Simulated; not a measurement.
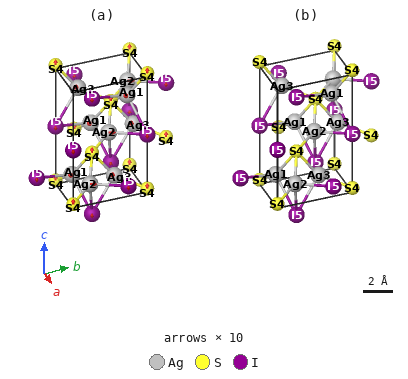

The structure of a crystal of Ag3SI (built on the database type) before (left) and after (right) a relaxation, at one scale. The red arrows give the displacements (the part carried along by the change of the cell is left out), 10 times their true length.

The picture is a ball-and-stick view of the conventional cell (3 times the calculation's cell), seen slightly off an axis. Lengths and directions refer to the drawn axes.

Case: structure reported for this formula (R3, No. 146).

Theory: DFT PBE, scalar-relativistic, plane waves, PAW.

Input
```yaml
crystal:
  lattice:
    - [3.4416866939, 1.9870587392, 2.8101254182]
    - [-3.4416866939, 1.9870587392, 2.8101254182]
    - [0.0, -3.9741174784, 2.8101254182]
  atoms:
    - { symbol: Ag, position: [0.53, 0.8895, 0.0175] }
    - { symbol: Ag, position: [0.0175, 0.53, 0.8895] }
    - { symbol: Ag, position: [0.8895, 0.0175, 0.53] }
    - { symbol: S, position: [0.0319, 0.0319, 0.0319] }
    - { symbol: I, position: [0.5, 0.5, 0.5] }
basis:
  ecutwfc: 420
kpoints:
  mp_grid: { grid: [6, 6, 6] }
hamiltonian:
  xc: pbe
scf:
  occupations: { method: gaussian, width: 0.02 }
output:
  forces: true
  stress: true
  eigenvalues: true
relax:
  adjacent_minimum: "off"
  f_tol: 0.01
  max_steps: 80
  cell: { stress_tol: 0.05 }
```

Run as
```bash
dft run input.yaml --threads 1 --pin off --max-ram 2560MiB --backend cpu --events-out ev --progress --plain --runs-dir out
```

### Describe what moved and what it gained.

After 3 accepted moves (4 points after the start) the energy has fallen by 10.9 meV per atom. The largest force component goes from 0.37 to 0.0047 eV/Å. Pressure: 2.72 GPa at the start and −0.01 GPa at the end. The SCF was repeated once at an unchanged geometry on a basis and grid sized afresh for the cell, which shifted the energy by 0.2 meV per atom at most. The largest moves relative to the cell, 0.055 Å, are those of Ag1, Ag2 and Ag3. Ag2 goes along [1 2 0]. Largest moves by element: Ag 0.055 Å, S 0.042 Å, I 0.033 Å. Cell: a = b 6.883 → 6.967 Å (+1.2 %), c 8.430 → 8.595 Å (+1.9 %). Volume +4.4 %. Among the contacts that change: Ag1–I5 3.156 → 3.231 Å, Ag1–S4 2.540 → 2.607 Å, Ag1–S4 (another image) 2.522 → 2.570 Å, Ag1–I5 (another image) 3.022 → 3.010 Å. Among the angles between lasting bonds that change: S4–Ag2–S4 148.1° → 145.1°, Ag1–S4–Ag1 148.1° → 145.1°. The space group stays R3 (No. 146). Cost: 2.1 min on 1 thread of Arm Neoverse V1, on a shared host, peak memory 0.48 GiB.
